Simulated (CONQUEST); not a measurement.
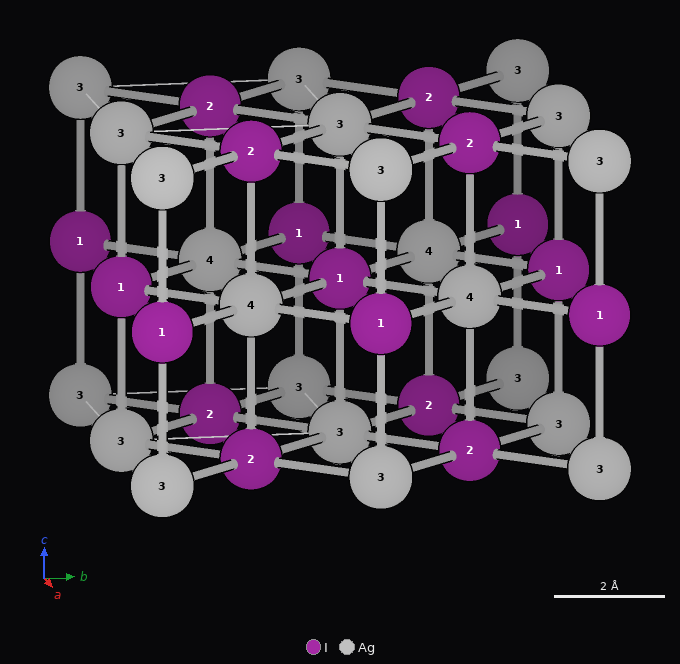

The input geometry (ball-and-stick view of the cell of the calculation, repeated 2 × 2 × 1, seen slightly off an axis; atoms are numbered from 1 in the order of the input).

## AgI: density-of-states run

- system: AgI (Fm-3m, 4 atoms in the cell)
- method: Kohn-Sham DFT of a periodic cell, RPBE, PseudoDojo NC PBE, no spin polarisation (CONQUEST 1.3)

The structure derives from a Materials Project entry. It belongs to a series of runs on one base structure; here: volume scaled by 0.8.

## The input
```
IO.Title AgI
IO.Coordinates coords.dat
IO.FractionalAtomicCoords F
IO.Iprint 2
IO.Iprint_init 1
General.NumberOfSpecies 2
General.PseudopotentialType hamann
General.FunctionalType 103
General.DifferentFunctional T
AtomMove.TypeOfRun static
AtomMove.FullStress T
Grid.GridCutoff 80
DM.SolutionMethod diagon
Diag.MPMesh T
Diag.GammaCentred T
Diag.MPMeshX 5
Diag.MPMeshY 5
Diag.MPMeshZ 4
Diag.kT 0.00367493
minE.SCTolerance 1e-6
SC.MaxIters 100
IO.AtomChargeOutput T
IO.writeDOS T
IO.write_proj_DOS T
IO.DumpChargeDensity T
IO.DumpTotPot T
%block ChemicalSpeciesLabel
1 126.900 I
2 107.870 Ag
%endblock
```

Run on 1 thread of Intel Xeon (Sapphire Rapids), 16 GiB of memory available, shared host.

Launched with:
```bash
Conquest, then PostProcessCQ with the Process lines added to Conquest_input
```

## The program's output
```
Simulation cell dimensions:     7.6524 a0 x     7.6524 a0 x    10.8221 a0

      Atomic coordinates (a0)
         Atom         X         Y         Z  Species
            1    0.0000    0.0000    5.4110        1
            2    3.8262    3.8262    0.0000        1
            3    0.0000    0.0000    0.0000        2
            4    3.8262    3.8262    5.4110        2

         Monkhorst-Pack mesh:   5 x   5 x   4 gamma-centred
        This calculation includes non-local pseudopotentials,
         with a maximum core radius of      7.33347369

    Job title: AgI
    Job to be run: static calculation

    Ground state search:
      Support functions represented with PAO basis
      1:1 PAO to SF mapping
      Non-spin-polarised electrons
      Solving for the K matrix using diagonalisation
      Using Fermi-Dirac smearing

    Integration grid size:     32 x   32 x   48

    Integration grid spacing:  0.239 a0 x 0.239 a0 x 0.225 a0

    Number of species:  2
    --------------------------------------------------------
    |   #  mass (au)  Charge (e)  SF Rad (a0)  NSF  Label  |
    --------------------------------------------------------
    |   1    126.900       7.000        6.935   13  I      |
    |   2    107.870      19.000        7.652   19  Ag     |
    --------------------------------------------------------
          SCF tolerance:                 0.00000100
          SCF iterations:               100

    The functional used will be GGA RPBE99

           radial cut-off to be used is taken to be max PAO cut-off radius for this species:    6.503269

           greatest ang. mom. for making density from PAOs:  2

           radial cut-off to be used is taken to be max PAO cut-off radius for this species:    7.333474

           greatest ang. mom. for making density from PAOs:  2
    Minimum blocs/proc is      768. Maximum blocs/proc is      768
    set_atom_dens: In set_atomic_density, electrons :      52.000000000000
 matrix_size & matrix_size_padH =           64          64

    Screened ion int: energy:    -275.979537571315 Ha

    new_SC_potl: Starting.  Tolerance:  0.10000E-05

    PulayMixSC: Starting Pulay mixing, A_up =  0.500 A_dn =  0.500
    PulayMixSC: Spin non-polarised calculation.
          Harris-Foulkes Energy            :      -335.963605123872298 Ha
          GroundState Energy (E-(1/2)TS)   :      -335.963770186033742 Ha
          Free Energy (E-TS)               :      -335.963935248195128 Ha
          DFT Total Energy                 :      -335.944187687270471 Ha
          Total number of electrons        :        51.999999999999304
    PulayMixSC: Pulay iteration     1 residual:              0.10096E-02
          Harris-Foulkes Energy            :      -335.956614998588975 Ha
          GroundState Energy (E-(1/2)TS)   :      -335.956753204791426 Ha
          Free Energy (E-TS)               :      -335.956891410993876 Ha
          DFT Total Energy                 :      -335.955152506023694 Ha
          Total number of electrons        :        52.000031109296927
    PulayMixSC: Pulay iteration     2 residual:              0.40118E-03
          Harris-Foulkes Energy            :      -335.956012255897861 Ha
          GroundState Energy (E-(1/2)TS)   :      -335.956150709804831 Ha
          Free Energy (E-TS)               :      -335.956289163711801 Ha
          DFT Total Energy                 :      -335.955983350539555 Ha
          Total number of electrons        :        52.000042598288047
    PulayMixSC: Pulay iteration     3 residual:              0.12850E-03
          Harris-Foulkes Energy            :      -335.955989029656109 Ha
          GroundState Energy (E-(1/2)TS)   :      -335.956127654930128 Ha
          Free Energy (E-TS)               :      -335.956266280204147 Ha
          DFT Total Energy                 :      -335.955988526617602 Ha
          Total number of electrons        :        52.000062343281634
    PulayMixSC: Pulay iteration     4 residual:              0.67720E-05
          Harris-Foulkes Energy            :      -335.955989032665741 Ha
          GroundState Energy (E-(1/2)TS)   :      -335.956127674052709 Ha
          Free Energy (E-TS)               :      -335.956266315439620 Ha
          DFT Total Energy                 :      -335.955988999906992 Ha
          Total number of electrons        :        52.000061953953285
    PulayMixSC: Pulay iteration     5 residual:              0.21601E-05
          Harris-Foulkes Energy            :      -335.955988537945871 Ha
          GroundState Energy (E-(1/2)TS)   :      -335.956127209112879 Ha
          Free Energy (E-TS)               :      -335.956265880279886 Ha
          DFT Total Energy                 :      -335.955988537114536 Ha
          Total number of electrons        :        52.000062703331849
    PulayMixSC: Pulay iteration     6 residual:              0.26059E-06
    PulayMixSC: Reached SCF tolerance of  0.26059E-06 after      6 iterations
      | Number of electrons      =        52.000063
      |* band energy as 2Tr[K.H] =       -52.011332436729880 Ha
      |  screened ion-ion energy =      -275.979537571314609 Ha
      |  Ha correction           =         1.158299778170162 Ha
      |  XC correction           =        -9.123422061178839 Ha
      | GS Energy as E-(1/2)TS   =      -335.956127209112879 Ha
      | Free Energy as E-TS      =      -335.956265880279886 Ha
      |* Harris-Foulkes energy   =      -335.955988537945871 Ha
      |* DFT total energy        =      -335.955988537114536 Ha
      |  estimated accuracy      =        -0.000000000831335 Ha
    get_E_and_F: Change in energy during last step of electronic optimisation:  0.49472E-06

    BIBLIOGRAPHY: Please consider citing the following references in the conquest.bib file

    CONQUEST:         Bowler2002pt, Miyazaki2004, Nakata2020
    Basis:            Bowler2019
    DM:               Bowler:2006xr
    Pseudopotentials: Hamann2013, Bowler2019
    XC functional:    Hammer1999

    Warnings written to file Conquest_warnings; please check
```

## File coords.dat
```
    7.6523583944     0.0000000000     0.0000000000
    0.0000000000     7.6523583944     0.0000000000
    0.0000000000     0.0000000000    10.8220690253
4
  0.0000000000   0.0000000000   5.4110345126 1 T T T
  3.8261791972   3.8261791972   0.0000000000 1 T T T
  0.0000000000   0.0000000000   0.0000000000 2 T T T
  3.8261791972   3.8261791972   5.4110345126 2 T T T
```

## File PostProcessCQ.log
```
CONQUEST charge density conversion and STM image simulation

D. R. Bowler (UCL) and A. Nakata (NIMS)

  Creating projected density of states (pDOS); also generating DOS

  Calculating density of states (DOS)
    Reading k-points from eigenvalues file, not setting from input file
    Fermi level:     -0.13968 Ha   (=    -3.801 eV)
  Reading bands between   -0.100E+13Ha and    0.100E+13Ha
  Bands     1 to    64 were written out by CONQUEST
  DOS lower limit set by user:     -0.73970 Ha
  DOS upper limit set by user:      0.26030 Ha
  Sigma set by user:     0.005000 Ha
  Dividing DOS into   501 bins of width     0.002080 Ha
 iDOS_low is    7.9999999999999130
  DOS between      -0.760 Ha and Ef integrates to       36.000 electrons
  DOS between      -0.760 Ha and       0.280 Ha integrates to       54.886 electrons

  Calculating projected density of states (DOS)
    Resolving in l
    Producing pDOS for all atoms in cell
  Opening block file: hilbert_make_blk.dat
  Original run on        1 processors
  Results of integrating pDOS between      -0.760 and       0.280 Ha (electrons per atom).
       Atom       Total        l=0        l=1        l=2
          1       7.012      1.874      4.941      0.198
          2       7.012      1.874      4.941      0.198
          3      10.988      0.553      0.542      9.893
          4      10.988      0.553      0.542      9.893
  Integrated pDOS:      36.000 electrons
```

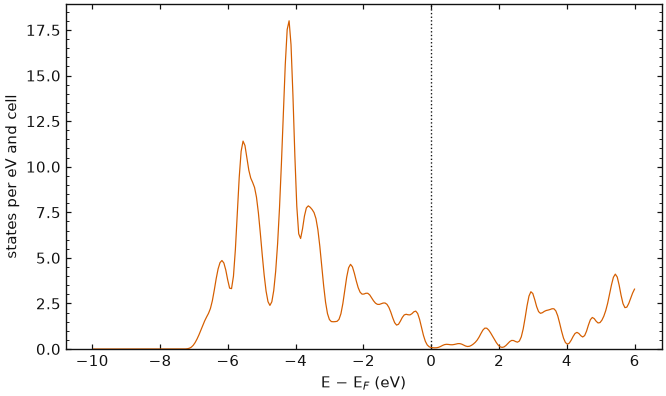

Density of states from the levels on the mesh of the run, whose fine structure reflects that mesh, with energies from the Fermi level of the run. At the top of the window the curve may fall because the computed bands end.

## Results in brief

| quantity | value |
| --- | --- |
| outcome | converged |
| space group (tolerance 0.01 Å) | Fm-3m (225) |
| electrons treated | 52 |
| free energy | −9141.8357 eV |
| Fermi energy of the self-consistent step | −3.801 eV |
| gap on the k-point mesh | 0.39 eV |
| wall time | 17 s |
| peak memory | 0.31 GiB |

## Remarks

Further notes kept with the run: read_and_write: Functional in input file differs to pseudopotential but proceeding: 103 101. Points of doubt noted for this run: potential of other functional.
